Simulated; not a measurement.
The structure in question:

```cif
data_structure
_symmetry_space_group_name_H-M 'P 4/m m m'
_symmetry_Int_Tables_number 123
_cell_length_a 2.8023
_cell_length_b 2.8023
_cell_length_c 5.2596
_cell_angle_alpha 90.000
_cell_angle_beta 90.000
_cell_angle_gamma 90.000
_cell_volume 41.30
loop_
_atom_site_label
_atom_site_type_symbol
_atom_site_symmetry_multiplicity
_atom_site_Wyckoff_symbol
_atom_site_fract_x
_atom_site_fract_y
_atom_site_fract_z
_atom_site_occupancy
Fe1 Fe 1 a 0.00000 0.00000 0.00000 1
Si1 Si 2 h 0.50000 0.50000 0.26922 1
```

Question: Give a crystallographic description of this input.

Answer: The solid is FeSi2. The symmetry is that of P4/mmm (No. 123), on a primitive tetragonal lattice. Atoms per cell: 3 (1 Fe, 2 Si). Fe is linked to eight Si in a cubic arrangement at 2.44 Å. Each Si has four Fe and one Si (2.44 Å to Fe, 2.43 Å to Si). Some metal-metal contacts may not be counted. The bonds build a three-dimensional framework.

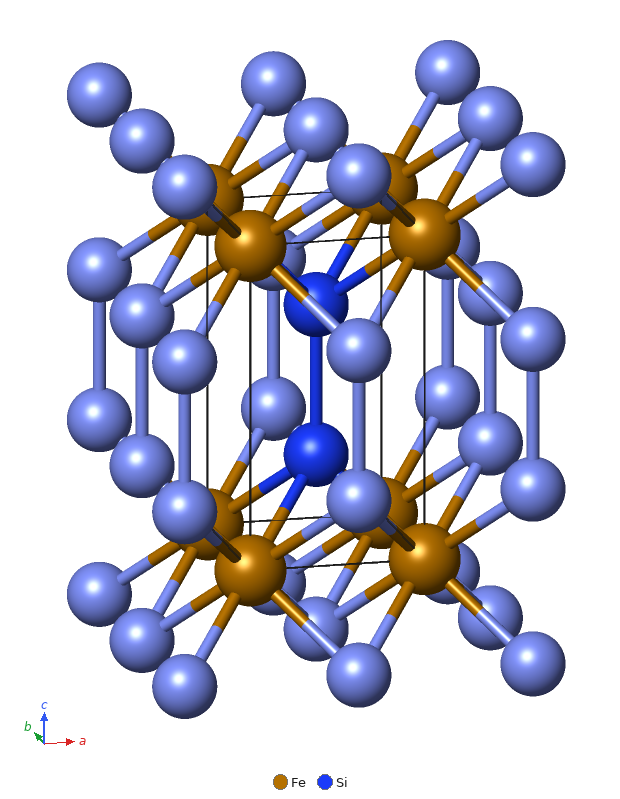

Shown here is a ball-and-stick view of the crystal, taken slightly off an axis. One conventional unit cell is outlined, and atoms on its boundary appear in each equivalent place. Outside the box, the atoms bonded to those within are drawn, in fainter colours.

The cell started as a structure based on an entry of the Crystallography Open Database. It was relaxed at fixed volume with DFT PBE, scalar-relativistic, plane waves, PAW.

At this level of theory the run's own cell isn't at rest (stretched, at -13 GPa), so its distances can differ from those at equilibrium, the more so the softer the solid.

The PBE fixed-volume relaxation behind this (3 atoms in its input) took 65 s (wall time) on one thread of Intel Xeon Platinum 8259CL (Skylake/Cascade Lake), with a peak memory of 0.56 GiB. Launch command: `dft run input.yaml --threads 1 --pin off --max-ram 2560MiB --backend cpu --events-out ev --progress --plain --runs-dir out`. The host was shared, and the program was a development build.
